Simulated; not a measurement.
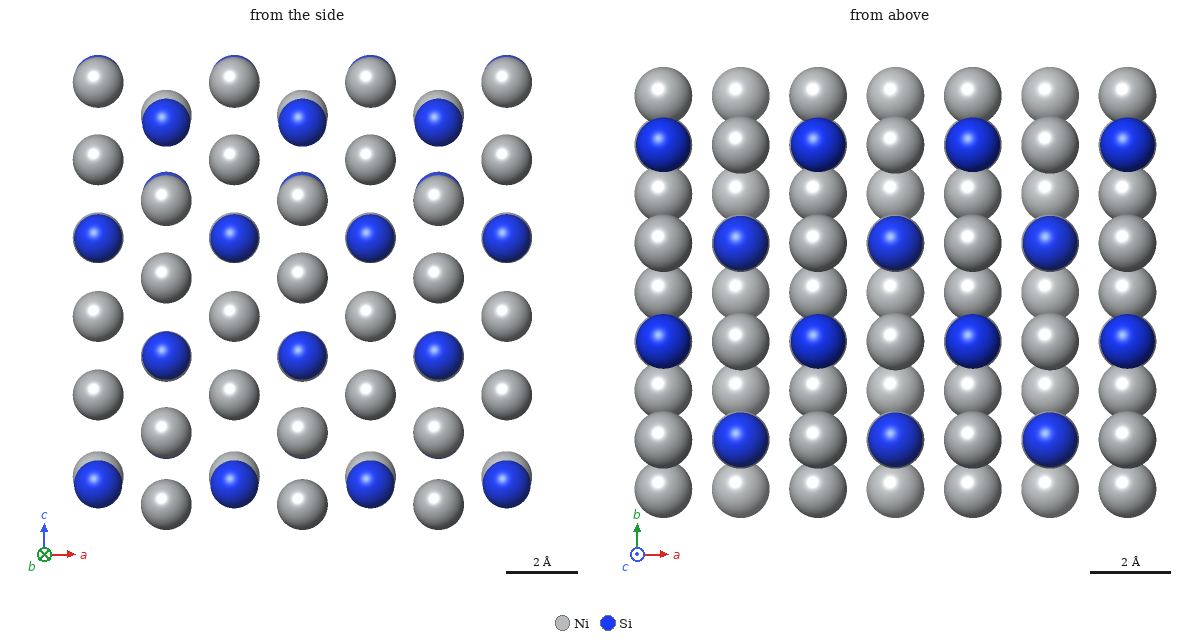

A spheres-only picture of a periodic slab, seen from the side and from above. The surface normal points up in side views; the vacuum is left out. 3×2 cells are drawn in the plane, with atoms at the edges repeated.

The cell holds 8 Si, 16 Ni. The slab was cut from bulk SiNi2 (P6_3/mmc).

> With which atoms do the two faces end?

The top face ends in Ni and Si, the bottom face in Ni. The faces differ, so the slab can carry a dipole.

> What is its extent along the surface normal?

About 12 Å from the lowest to the highest atom.

> Name the atomic layers in order from the top face down.

Twelve planes: SiNi / SiNi / Ni / SiNi / SiNi / Ni / SiNi / SiNi / Ni / SiNi / SiNi / Ni.

> Name the surface by its Miller indices.

(1 0 0).

The numbers come from DFT PBEsol, scalar-relativistic, plane waves, PAW, using a kinetic-energy cutoff of 420 eV, a 9×7×1 mesh of k-points, Gaussian smearing of 0.1 eV, no spin polarisation (a spin-restricted run, not always the ground state).

> What is the work function on either side?

4.75 eV at the top and 5.00 eV at the bottom.

It goes back to a structure based on an entry of the Crystallography Open Database, from which, or from its relaxed cell, a slab was cut. The atoms were relaxed in a fixed cell with DFT PBEsol, scalar-relativistic, plane waves, PAW.

Timing: the PBEsol relaxation behind this (24 atoms in its input) took 5.7 min (wall time) on 4 threads of Intel Xeon 6975P-C (Granite Rapids), with a peak memory of 3 GiB. Launch command: `dft run input.yaml --threads 4 --pin off --max-ram 10240MiB --backend cpu --events-out ev --progress --plain --runs-dir out`. The host was shared, and the program was a development build.
